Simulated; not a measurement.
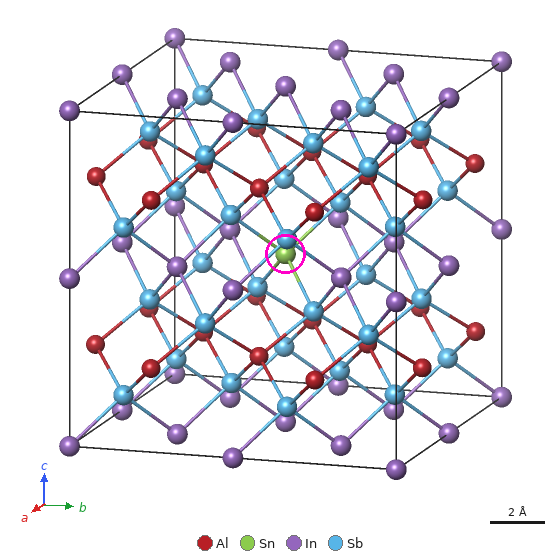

Ball-and-stick representation of a periodic structure, projected slightly off an axis. The supercell is outlined; an atom on or near a face, edge or corner is repeated at each equivalent position. The host is AlInSb2, in a cell of 64 sites, and the cell carries a charge of -1. A ring marks the defect's site.

Name the defect and give its surroundings.

Tin on an indium site (a substitutional impurity). It is bonded to four Sb in a tetrahedral arrangement at about 2.9 Å.

The atoms were relaxed in the host's cell with DFT PBE, scalar-relativistic, plane waves, PAW.

Time and hardware: the PBE relaxation behind this (64 atoms in its input) took 72 s of wall time on 4 threads of Arm Neoverse V2, with a peak memory of 2.9 GiB. The machine was shared with other jobs. The program was a development build.
